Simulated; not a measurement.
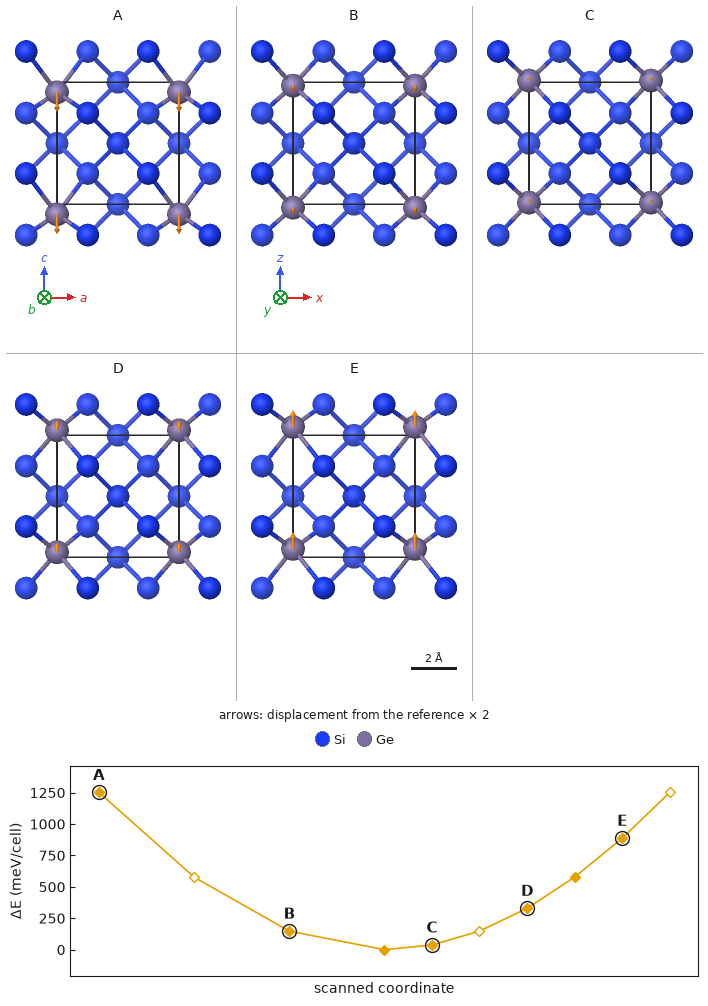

Frames of a one-coordinate scan of crystalline Si$_{7}$Ge (P-43m). Hollow markers are points alike by symmetry, not computed again. The picture is a ball-and-stick view of the cell of the calculation, seen along the b axis. Orange arrows: displacements from the reference.

Computed with DFT r2SCAN, scalar-relativistic, plane waves, PAW. Settings: plane-wave cutoff 500 eV; k-point mesh 6 × 6 × 6; occupations gaussian; smearing width 0.05 eV; no spin polarisation. Energies (free energies at the smearing named) are counted from the relaxed crystal.

Which coordinate changes from frame to frame?

Answer. The Ge atom (one in each cell of 8 atoms) is moved along Cartesian [0 0 1], all else fixed. In the frames the displacement is −0.45 Å (A), −0.15 Å (B), 0.075 Å (C), 0.225 Å (D), 0.375 Å (E). Of the computed points the lowest is at the displacement 0.00 Å, 0 meV/cell. A fit over the points gives a curvature at zero of about 13 eV/Å². The well is symmetric. At the highest point the shortest interatomic distance is 2.16 Å, against 2.36 Å in the reference. The distortion takes the space group from P-43m to Cmm2.

Time and hardware: 7 of the runs behind this (r2SCAN single point; inputs of 8 atoms) took 11 to 20 s of wall time each (median 14 s), on 2 threads of virtual AMD Turin (Zen 5). Launch command: `dft run input.yaml --threads 2 --pin off --max-ram 5120MiB --backend cpu --events-out ev --progress --plain --runs-dir out`. The hosts were shared with other jobs. The program was a development build.
